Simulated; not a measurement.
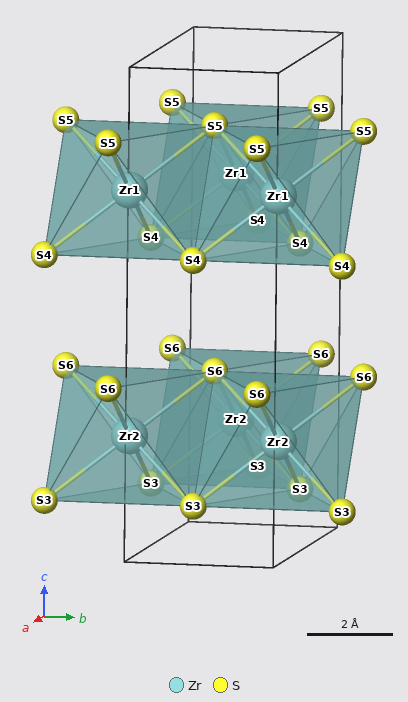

The structure (polyhedral view of the cell 2 times as large as that of the calculation, set on its symmetry axes, seen slightly off an axis; polyhedra are completed across the faces of the cell; atoms are numbered from 1 in the order of the input).

## Mending a single-point calculation on ZrS₂

System: ZrS₂ (C2/m, 6 atoms in the cell).
Method of run A: DFT, lda+u, plane waves, PAW.

The structure derives from an entry of the Crystallography Open Database. Text and figures count atoms from 1; the logs count them from 0 in places.

## Input file, run A
```yaml
crystal:
  lattice:
    - [-3.6273863795, 0.0, 0.0]
    - [-1.8136931898, -3.141408754, 0.0]
    - [-4.9878376412, -2.8797294047, 11.761575998]
  atoms:
    - { symbol: Zr, position: [-0.229175, -0.229175, 0.25] }
    - { symbol: Zr, position: [-0.687525, -0.687525, 0.75] }
    - { symbol: S, position: [-0.4674430811, -0.4674430811, 0.8735425051] }
    - { symbol: S, position: [-0.0090930811, -0.0090930811, 0.3735425051] }
    - { symbol: S, position: [0.5507430811, 0.5507430811, 0.1264574949] }
    - { symbol: S, position: [0.0923930811, 0.0923930811, 0.6264574949] }
basis:
  ecutwfc: 420
kpoints:
  mp_grid: { grid: [9, 9, 3] }
hamiltonian:
  xc: lda+u
scf:
  occupations: { method: gaussian, width: 0.05 }
  max_iter: 60
output:
  forces: true
  eigenvalues: true
  stress: true
```

Command:
```bash
dft run input.yaml --threads 2 --pin off --max-ram 5120MiB --backend cpu --events-out ev --progress --plain --runs-dir out
```

Hardware: 2 threads of Arm Neoverse V1, 24 GiB of memory available, shared host.

## Output (run A)
```
Error: YAML parse error: error: line 18 column 7: hamiltonian.xc: unknown variant `lda+u`, expected one of `lda`, `lda-pw`, `pw92`, `pbe`, `pbesol`, `rpbe`, `revpbe`, `blyp`, `pbe0`, `revpbe0`, `b3lyp`, `b3lyp5`, `hse06`, `wpbeh`, `hiss`, `lc_wpbe`, `cam_b3lyp`, `hf`, `r2scan`, `r2scanh`, `r2scan0`, `r2scan50`
  --> <input>:18:7
   |
16 |   mp_grid: { grid: [9, 9, 3] }
17 | hamiltonian:
18 |   xc: lda+u
   |       ^ hamiltonian.xc: unknown variant `lda+u`, expected one of `lda`, `lda-pw`, `pw92`, `pbe`, `pbesol`, `rpbe`, `revpbe`, `blyp`, `pbe0`, `revpbe0`, `b3lyp`, `b3lyp5`, `hse06`, `wpbeh`, `hiss`, `lc_wpbe`, `cam_b3lyp`, `hf`, `r2scan`, `r2scanh`, `r2scan0`, `r2scan50`
19 | scf:
20 |   occupations: { method: gaussian, width: 0.05 }
   |
```

> Diagnose this run and give a change of the input that cures it.

This input holds a deliberate fault: an unknown functional (`hamiltonian.xc`). The program refused the input: “YAML parse error: error: line 18 column 7: hamiltonian.xc: unknown variant `lda+u`, expected one of `lda`, `lda-pw`, `pw92`, `pbe`, `pbesol`, `rpbe`, `revpbe`, `blyp`, `pbe0`, `revpbe0`, `b3lyp`, `b3lyp5`, `hse06`, `wpbeh`, `hiss`, `lc_wpbe`, `cam_b3lyp`, `hf`, `r2scan`, `r2scanh`, `r2scan0`, `r2scan50` --> …”

A run of the same system that converges differs from this input as follows (lines with − go, lines with + come):
```diff
-  xc: lda+u
+  xc: pbesol
-  max_iter: 60
```

## Output, shortened to warnings, some set-up lines, iterations and results (run B)
```
Basis set: ecut = 420 eV, 2591 PW (Γ), exchange–correlation on 50×50×180 points (8 copies of the dense FFT grid, shifted against one another)
Symmetry: 4 space group operations
k-points: 70 of 243
Initial density: superposition of atomic densities (neutral atoms: chi_scale 0, normalization atom), corrected by the library's trained network
[...]
SCF iter   1: F=—  HF=-11806.314118 eV  |F-HF|=—  |Δ(HF+E_count)|=         —  Δρ=5.36e-3  dr2=8.27e-2  ethr=1.77e-3  ⟨swp⟩=5.9  Hψ=9337  notcnv=0
SCF iter   2: F=—  HF=-11806.297869 eV  |F-HF|=—  |Δ(HF+E_count)|=   1.62e-2  Δρ=1.74e-3  dr2=4.33e-3  ethr=1.72e-4  ⟨swp⟩=2.7  Hψ=3487  notcnv=0  defer=62
SCF iter   3: F=—  HF=-11806.297517 eV  |F-HF|=—  |Δ(HF+E_count)|=   3.52e-4  Δρ=8.33e-4  dr2=9.46e-4  ethr=9.02e-6  ⟨swp⟩=2.1  Hψ=3282  notcnv=0  defer=26
SCF iter   4: F=—  HF=-11806.297546 eV  |F-HF|=—  |Δ(HF+E_count)|=   2.90e-5  Δρ=1.27e-4  dr2=2.31e-5  ethr=1.97e-6  ⟨swp⟩=3.0  Hψ=4135  notcnv=0  defer=26
SCF iter   5: F=—  HF=-11806.297561 eV  |F-HF|=—  |Δ(HF+E_count)|=   1.51e-5  Δρ=2.93e-5  dr2=2.38e-6  ethr=4.82e-8  ⟨swp⟩=2.0  Hψ=2834  notcnv=0  defer=26
SCF iter   6: F=—  HF=-11806.297563 eV  |F-HF|=—  |Δ(HF+E_count)|=   1.98e-6  Δρ=1.02e-5  dr2=5.28e-7  ethr=4.97e-9  ⟨swp⟩=2.0  Hψ=2852  notcnv=0  defer=26
SCF iter   7: F=-11806.297563 eV  HF=-11806.297564 eV  |F-HF|=3.04e-8  |Δ(HF+E_count)|=   8.39e-8  Δρ=4.19e-6  dr2=7.99e-8  ethr=2.08e-10  ⟨swp⟩=6.8  Hψ=8497  notcnv=0
SCF 1 converged in 7 iterations: F = -11806.297563 eV  dr2 = 7.99e-8
SCF converged after 7 iterations
Free energy (F): -11806.297563 eV
Harris-Foulkes:  -11806.297564 eV  (|F-HF|=3.04e-8)
Internal energy: -11806.297563 eV  (E = F + TS)
E sigma→0 (E₀):  -11806.297563 eV
Fermi energy:    7.626778 eV
--- Per-component energies (eV) ---
  E_band       = -323.539361
  E_kinetic    = 1093.889576
  E_local      = -2596.101704  (includes V_loc(G=0)·N_el)
  E_nonlocal   = 273.432428
  E_hartree    = 909.423442
  E_xc         = -707.256292
  E_vxc        = -732.415830  (∫ρ·V_xc dr)
  E_paw        = -8135.490233  (= ΣΔE_a)
  E_vpaw       = -181.193251  (= ΣTr[D̂ρ^β])
  E_aug_tail   = 0.000051  (compensation charges beyond the density's cutoff)
  E_ewald      = -2644.774069
  E_core_change = 0.579238  (= ΣΔE_core)
  E_smearing   = -0.000000  (= −TS)
  E_closure    = 0.000000  (closes the sum)
  Σ components = -11806.297563   (vs F -11806.297563, Δ=0.00e0)
--- Forces (eV/Å), atoms counted from 1 ---
  atom   1  Zr    -0.00573399    -0.00331052     0.00322834
  atom   2  Zr     0.00573399     0.00331052    -0.00322834
  atom   3  S      0.02776318     0.01602908    -0.03597768
  atom   4  S     -0.00670603    -0.00387173    -0.00089467
  atom   5  S     -0.02776318    -0.01602908     0.03597768
  atom   6  S      0.00670603     0.00387173     0.00089467
  max |Σ_I F_I| component: 6.51e-19 eV/Å
--- Stress (GPa, compression-positive) ---
        0.029850       0.020149      -0.213923
        0.020149       0.006584      -0.123508
       -0.213923      -0.123508       0.162732
  P = ⅓ Tr σ = 0.0664 GPa (0.664 kbar)
```

## The two runs side by side

```tsv
quantity	run A	run B
outcome	refused	converged
free energy per atom (eV)	–	−1967.7163
gap on the mesh (eV)	–	0.77
pressure (GPa)	–	0.07
volume per atom (Å³)	–	22.34
largest force (eV/Å)	–	0.048
SCF iterations	–	7
irreducible k-points	–	70
plane waves at Γ	–	2591
```
